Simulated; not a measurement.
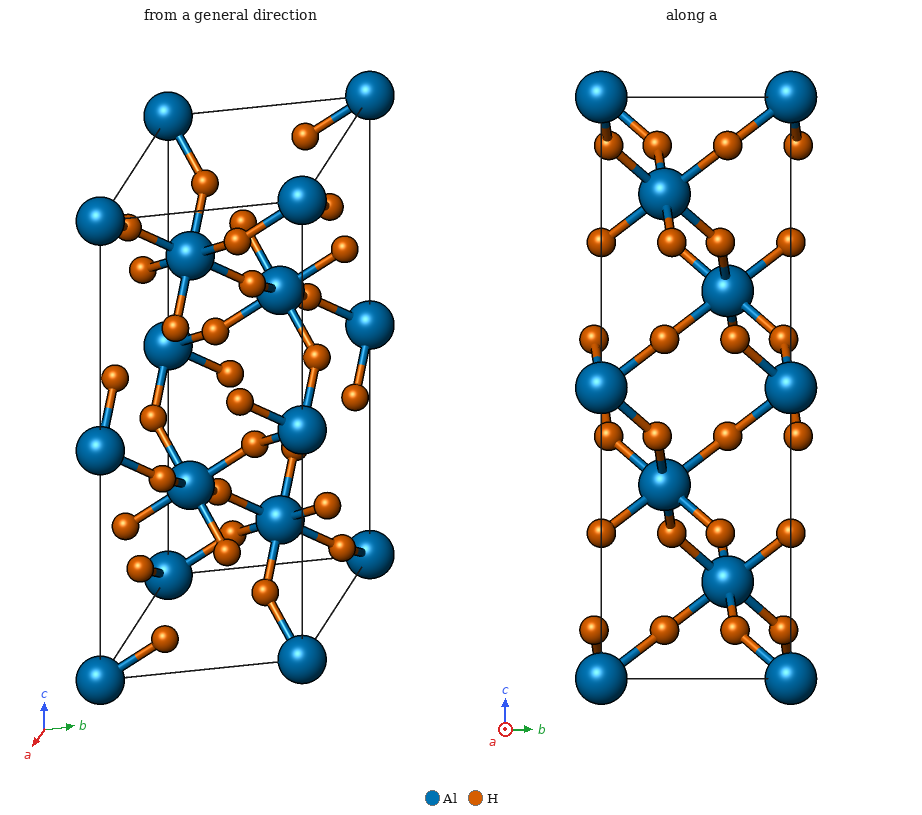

View from a general direction and along the a axis, drawn as a ball-and-stick model. The parallelepiped is the conventional unit cell.

**Work out the formula from the picture.**

AlH$_{3}$. The cell holds 6 Al, 18 H, counting shared atoms by their share.

**Which Bravais lattice does it have?**

Rhombohedral (trigonal R) lattice; the crystal system is trigonal.

**What is the coordination of H?**

Two Al in a bent arrangement.

**Does the bonding give isolated units, chains, sheets or a framework?**

The bonds build a three-dimensional framework.

Starting structure: a structure as deposited in the Crystallography Open Database. Earlier steps of the study may have refined or changed the cell and positions. It went into a calculation with the program.

Timing: the run behind this (8 atoms in its input) needed 12 s (wall time) on one thread of Arm Neoverse N1, with a peak memory of 0.37 GiB. The host was shared with other jobs. The program was a development build.
